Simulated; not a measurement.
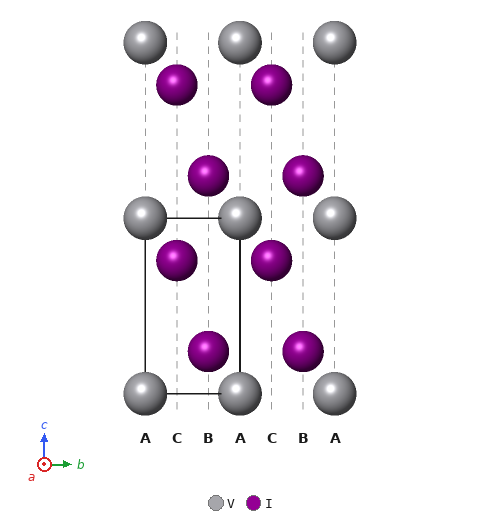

Projection along an edge of the hexagonal mesh, stacking direction c upwards. The dashed lines mark the three columns A (0, 0), B (1/3, 2/3) and C (2/3, 1/3). The sequence starts with the first layer at or above the cell's origin.

VI2. Coordinates: the end point of a relaxation with DFT PBE+D3(BJ), scalar-relativistic, plane waves, PAW.

Q: Give the sequence of layers in one repeat, with element and column.

A: V(A) – I(B) – I(C) (three layers in 6.50 Å).

Q: How are the I layers alone stacked?

A: I layers alone: BC, the hexagonal close-packed type.

Q: Which positions between or in the I layers do the other atoms fill?

A: V: one octahedral site in each hexagonal cell. One of the two gaps between I layers is empty, 3.37 Å wide.

Q: What short polytype symbol fits?

A: Polytype symbol 1T, the symbol of a layered MX2 polytype (number of slabs in the repeat and lattice).

Cost: the PBE+D3(BJ) cell relaxation behind this (3 atoms in its input) took 68 s of wall time on one thread of Intel Xeon 6975P-C (Granite Rapids), with a peak memory of 0.56 GiB. The host was shared, so the time is rough. The program was a development build.
